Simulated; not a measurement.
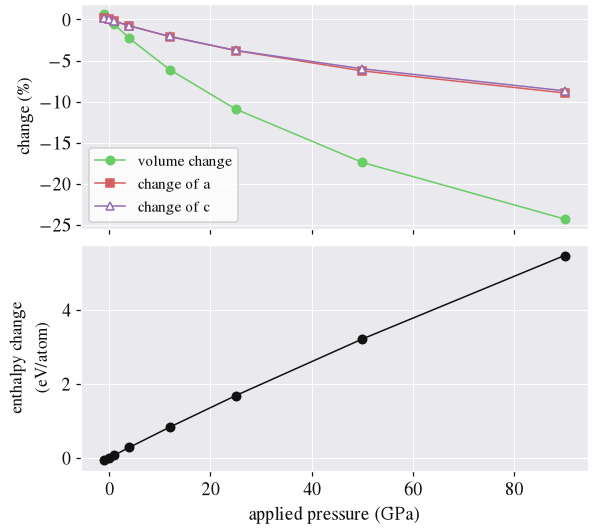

Calculation: volume, enthalpy and cell of a crystal along a series of hydrostatic pressures at zero temperature, keeping its symmetry; changes are against the given cell; the k mesh follows the cell and the gap; plane waves with PAW datasets, Γ-centred k mesh; energies extrapolated to zero smearing. Level: r2SCAN, no spin polarisation.

- wave cutoff: 500 eV
- occupations: Gaussian
- k mesh at zero pressure: 18×18×10
- smearing width at zero pressure: 0.1 eV

Cell as given: a = 2.530 Å, b = 2.531 Å, c = 4.130 Å, α = 90.00°, β = 90.00°, γ = 120.00°; 2 atoms.

Volume change, change of a, change of c and enthalpy change against applied pressure for Cu, space group P6_3/mmc (No. 194).

The change of b equals the change of a.

The volume change falls from 0.66 % at applied pressure −1 GPa to −24.31 % at 90 GPa. The change of a falls from 0.22 % at applied pressure −1 GPa to −8.95 % at 90 GPa. The change of c falls from 0.22 % at applied pressure −1 GPa to −8.69 % at 90 GPa. The enthalpy change rises from −0.07 eV/atom at applied pressure −1 GPa to 5.46 eV/atom at 90 GPa. The solid is metallic at every point.

Caveats: far from the equilibrium volume.

Cost: 8 timed runs behind this (inputs of 2 atoms) needed 46 s to 4.1 min of wall time each (median 97 s), on one thread of AMD EPYC 7R43 (Zen 3) or Intel Xeon at 2.5 GHz (Skylake/Cascade Lake). For example: r2SCAN cell relaxation, 46 s. The hosts were shared with other jobs. The program was a development build.
